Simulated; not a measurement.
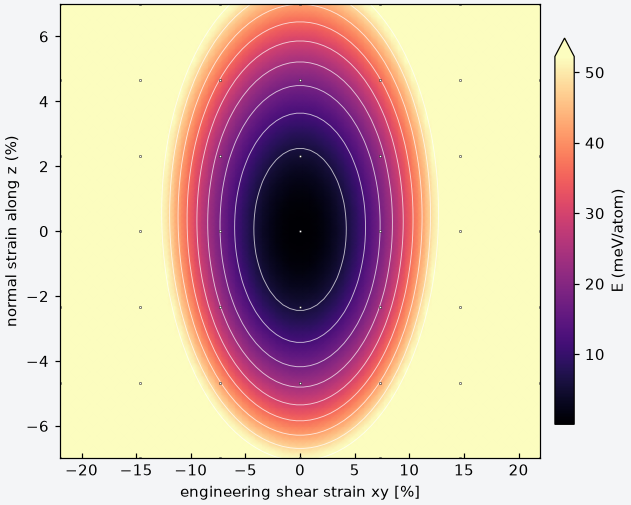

In₂O₃ (R-3c, No. 167; 10 atoms in the cell). The energy is mapped over two homogeneous strains (x along [1 0 0], y along [1 2 0], z along [0 0 1] of the conventional cell). Coordinates scanned: (1) engineering shear strain xy; (2) normal strain along z. Nothing is relaxed (fractional coordinates fixed). The grid has 7 × 7 points; 28 points were computed and 21 follow by symmetry. Points are written as (first, second). All energies are given in meV/atom relative to the lowest grid point. Computed with DFT PBE, scalar-relativistic, plane waves, PAW. Settings: cutoff 520 eV, k-mesh 6×6×6, gaussian smearing 0.05 eV, no spin polarisation.

Drawn: a smooth colour map with a few white contour lines, dots at the grid points, one colour for all values above the top of the scale. Between grid points the surface is interpolated.

Where is the minimum, and how stiff is the crystal against these two strains (in GPa)?

Answer. The interpolated minimum is at 0.0 % and 0.0 %. Divided by the cell volume of 132.4 Å³, the second derivatives of the energy there are about 81 GPa along the first strain and 230 GPa along the second, with a cross term of about 0 GPa (clamped ions). Round the minimum the two coordinates are nearly uncoupled.

Run time: the run behind this (10 atoms in its input) took 10 min of wall time on 2 threads of Intel Xeon Platinum 8375C (Ice Lake). Command: `dft run input.yaml --threads 2 --pin off --max-ram 4096MiB --backend cpu --events-out ev --progress --plain --runs-dir out`. The host was shared with other jobs. The program was a development build.
